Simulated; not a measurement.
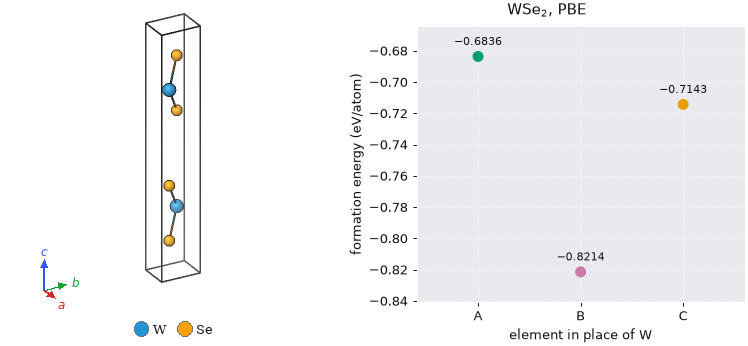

The figure shows the formation energies of the crystals made by putting other elements on the sites of W for WSe₂, space group P6_3/mmc (No. 194). The labels are replaced by letters. In alphabetical order the cases are: Mo; Ta; V. The conventional cell is drawn beside the plot.

Starting cell:
```
CELL_PARAMETERS angstrom
3.32099 0.00000 0.00000
-1.66049 2.87606 0.00000
0.00000 0.00000 15.04382
ATOMIC_POSITIONS crystal
W 0.66667 0.33333 0.75000
W 0.33333 0.66667 0.25000
Se 0.33333 0.66667 0.86154
Se 0.66667 0.33333 0.36154
Se 0.33333 0.66667 0.63846
Se 0.66667 0.33333 0.13846
```

Method: elements put in turn on all sites of one element of the given relaxed cell, each crystal relaxed again keeping its symmetry; energy over elements is per atom, over the elements' standard states; plane waves with PAW datasets, Γ-centred k mesh; energies extrapolated to zero smearing. Level: PBE.

wave cutoff 420 eV.

Crystals with magnetic elements were run with spin.

### Which letter stands for which element in place of W?

A: Mo (−0.6836 eV/atom); B: Ta (−0.8214 eV/atom); C: V (−0.7143 eV/atom).

Keep in mind: another magnetic order may lie lower; weakly bound, no dispersion correction.

Time and hardware: 4 timed runs behind this (PBE cell relaxation; inputs of 6 atoms) took 20 s to 2.6 min of wall time each, on 1 to 2 threads of Arm Neoverse V1 or Intel Xeon 6975P-C (Granite Rapids). Launch command of the longest: `dft run input.yaml --threads 1 --pin off --max-ram 2560MiB --backend cpu --events-out ev --progress --plain --runs-dir out`. The hosts were shared, and the program was a development build.
